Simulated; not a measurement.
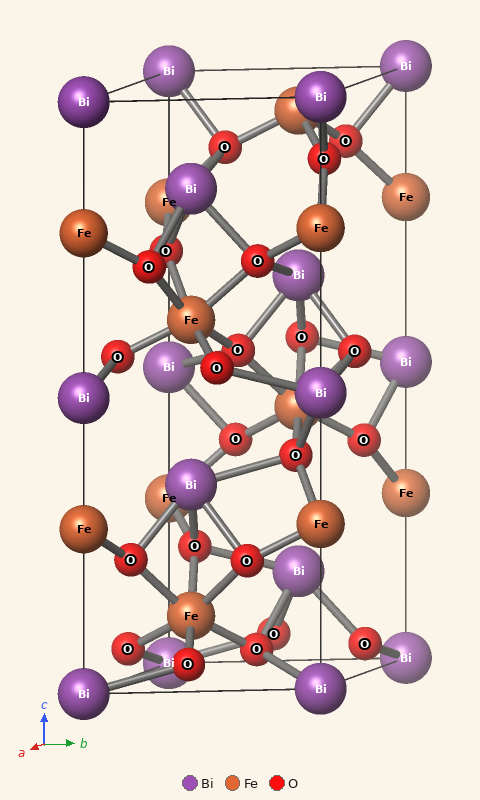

A ball-and-stick rendering, viewed slightly off an axis. Lines trace the edges of the conventional unit cell. Cell: a = 5.59 Å, b = 5.59 Å, c = 13.92 Å, α = 90.00°, β = 90.00°, γ = 120.00°.

Provenance: a measured structure from the Crystallography Open Database, scaled to 99.6 % of the listed volume; not relaxed. An electronic-structure calculation with the program was run on it.

> Describe the crystal.

Its composition is FeBiO$_{3}$. The space group is R3c (No. 161); the lattice is rhombohedral (trigonal R). Counting shared atoms by their share gives 6 Fe, 6 Bi, 18 O, or 30 atoms. Each Bi has six O at about 2.3 to 2.5 Å. Fe is coordinated by six O in a distorted octahedral arrangement at about 2.0 to 2.1 Å. The coordination shell of O holds two Bi and two Fe (about 2.3 to 2.5 Å to Bi, 2.0 to 2.1 Å to Fe). The bonds build a three-dimensional framework.

Level of theory: DFT, PAW plane waves, PBE. Settings were plane waves up to 420 eV, k-points about 0.34 Å⁻¹ apart, Gaussian smearing of 0.013 eV, collinear spins.

> Which atoms carry magnetic moments in this run, and how do they order?

The state reached is antiferromagnetic. Sizes: Fe 3.5 μB; net moment 0.0 μB in the run's cell of 10 atoms.

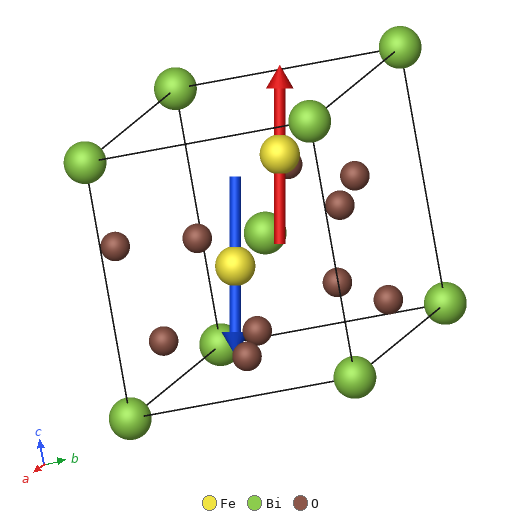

Site moments above 0.25 μB as arrows, small induced ones on non-metal atoms left out (red along the largest or up, blue against, purple across). The run's cell of 10 atoms is drawn in a reduced setting, so axes and origin can differ from the first picture.

> Is the electronic structure metallic or gapped?

A semiconductor at this level, with a gap of 0.93 eV on the k-mesh.

> State the Bader charges by element.

Fe +1.66 e; Bi +1.87 e; O -1.18 e.

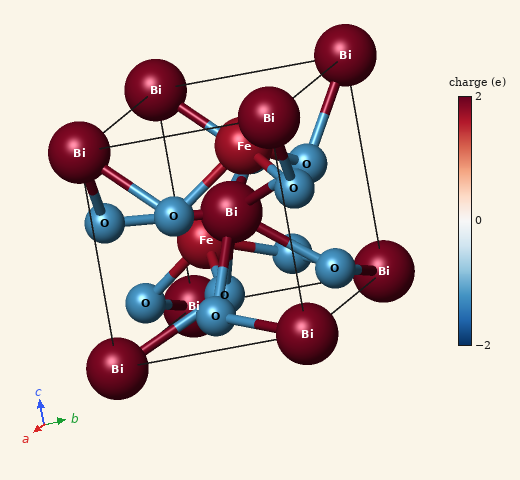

The atoms coloured by those charges. The run's cell of 10 atoms is drawn in a reduced setting, so axes and origin can differ from the first picture.

> Do the forces and the stress vanish for this geometry?

No. The largest force is 0.29 eV/Å, on Fe. The pressure is 1.9 GPa, so the cell would expand.

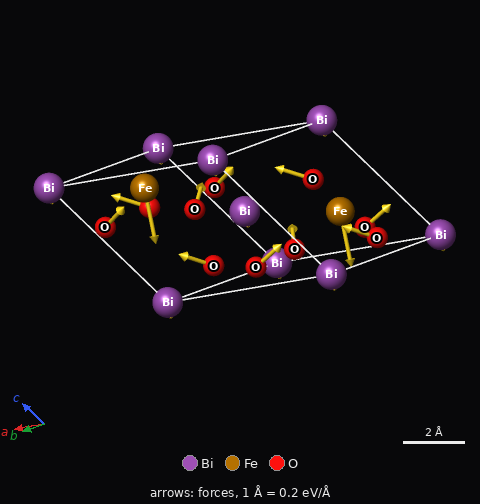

The forces as arrows. The run's cell of 10 atoms is drawn in a reduced setting, so axes and origin can differ from the first picture.

Timing: the run behind this (10 atoms in its input) took 64 s of wall time on 2 threads (processor not recorded). The program was a development build.
